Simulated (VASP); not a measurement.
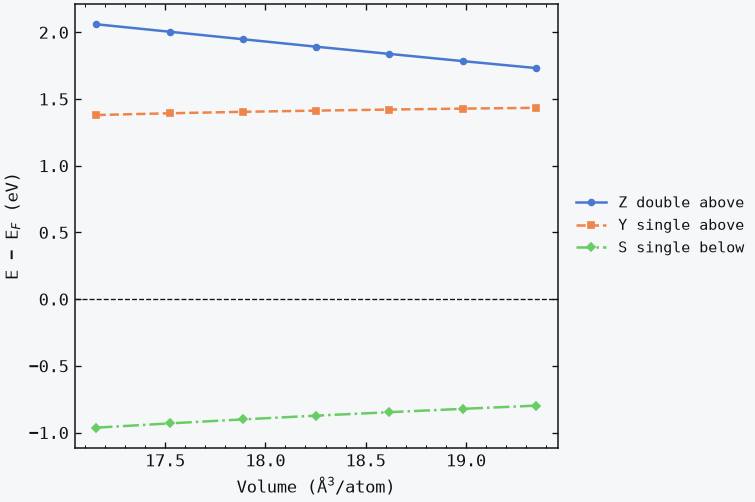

Levels at named k points against volume, from the Fermi level of each run. Each is named by its point, its degeneracy (spin aside) and its side of the Fermi level at the middle volume, where it is the nearest level on that side.

System: Ge, space group Cmcm, close to P6_3/mmc, 2 atoms in the primitive cell. The cell is scaled at fixed shape and fractional positions; at the middle volume, a = 2.99 Å, b = 2.99 Å, c = 4.73 Å, α = 90.00°, β = 90.00°, γ = 120.33°. Method: PBE, VASP PAW PBE potentials, release 64 (Ge_d), no spin polarisation, no spin-orbit coupling, 10×10×6 k mesh, 520 eV cutoff, Fermi-Dirac smearing of 0.05 eV (VASP).

**How does each level move against the Fermi level from 17.16 Å³/atom to 19.35 Å³/atom?**

Z double above goes from +2.06 to +1.73 eV, Y single above goes from +1.38 to +1.43 eV and S single below goes from −0.96 to −0.80 eV.

**Does any of these levels cross the Fermi level?**

No: each stays on its side over the whole range; the nearest approach is 0.80 eV.

| volume | Z double above (eV) | Y single above (eV) | S single below (eV) |
| --- | --- | --- | --- |
| 17.16 Å³/atom | 2.06 | 1.38 | −0.96 |
| 17.52 Å³/atom | 2.00 | 1.39 | −0.93 |
| 17.89 Å³/atom | 1.95 | 1.40 | −0.90 |
| 18.25 Å³/atom | 1.89 | 1.41 | −0.87 |
| 18.62 Å³/atom | 1.84 | 1.42 | −0.85 |
| 18.98 Å³/atom | 1.78 | 1.43 | −0.82 |
| 19.35 Å³/atom | 1.73 | 1.43 | −0.80 |

This isn't the form of Ge at room conditions, which is diamond. The Fermi level is that of this mesh and smearing. The pressure runs from 10 to −0 GPa along the series.

Wall-clock times with 2 atoms in the input: PBE single point, 48 s; PBE equation of state (6 runs), 55 to 71 s each. They ran on one MPI rank of Intel Xeon Platinum 8488C (Sapphire Rapids). Launch command: `mpirun -np 1 vasp_std > vasp.out`. This isn't a like-for-like benchmark. The hosts were shared with other jobs, which can slow a run.
